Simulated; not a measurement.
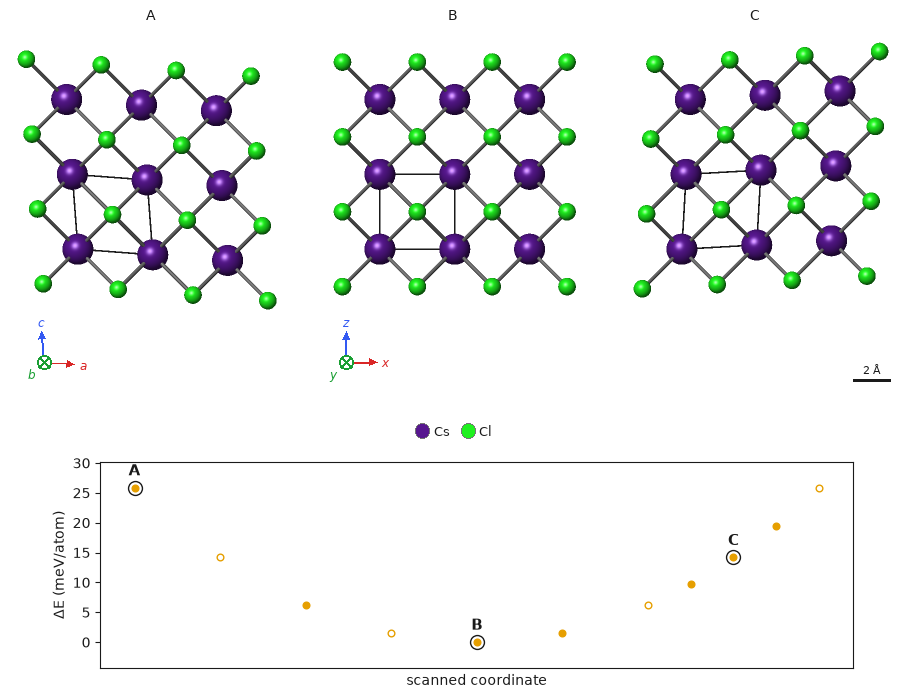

Frames of a one-coordinate scan of a crystal of CsCl (Pm-3m). x, y and z are the Cartesian axes of the input. Hollow markers are points alike by symmetry, not computed again. The picture is a ball-and-stick view of the cell of the calculation, repeated 2 × 2 × 2 with one cell outlined, seen along the b axis.

The calculation used DFT r2SCAN, scalar-relativistic, plane waves, PAW. Settings: plane-wave cutoff 500 eV; k-point mesh 6 × 6 × 6; occupations gaussian; smearing width 0.05 eV; no spin polarisation. Energies (free energies at the smearing named) are counted from the cell as listed in its source, which wasn't relaxed.

What is being scanned?

Answer. The cell is strained in shear in the xz plane, with the atoms kept at their fractional coordinates. In the frames the strain is −0.15 (A), 0.00 (B), 0.1125 (C). Of the computed points the lowest is at the strain 0.00, 0.0 meV/atom. The end points stand at 25.9 meV/atom (−0.15) and 25.9 meV/atom (0.15). The distortion takes the space group from Pm-3m to Cmmm. At the strain −0.15 the cell of the drawing goes a 4.123 → 4.135 Å, c 4.123 → 4.135 Å, β 90.0° → 98.6°.

Time and hardware: 7 of the runs behind this (r2SCAN single point; inputs of 2 atoms) took 4 to 4.4 s of wall time each (median 4.4 s), on one thread of Arm Neoverse V1 (where recorded). Some hosts were shared, so the times are rough. The program was a development build.
